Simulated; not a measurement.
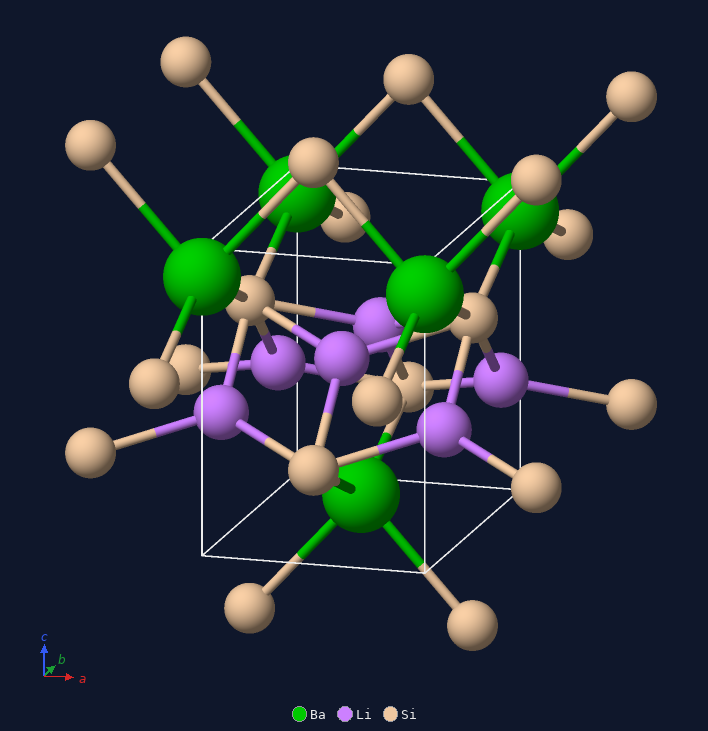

Shown here is a ball-and-stick view of the crystal, taken slightly off an axis. Thin lines show the conventional unit cell, with boundary atoms drawn in all their periodic places. A few atoms beyond the faces are included.

Cell constants: a = 4.65 Å, b = 6.66 Å, c = 6.38 Å, α = 90.00°, β = 90.00°, γ = 90.00°.

The composition is BaLi2Si.

Give the space group.

Answer. Pmmn (No. 59), with Ba on 2a, Li on 4e and Si on 2b.

Describe the connectivity.

Answer. The bonds build a three-dimensional framework.

The model was built from a structure based on an entry of the Crystallography Open Database. Earlier steps of the study may have refined or changed the cell and positions. It went into a calculation with the program.

The PBE single point behind this (8 atoms in its input) took 20 s (wall time) on one thread (processor not recorded). The program was a development build.
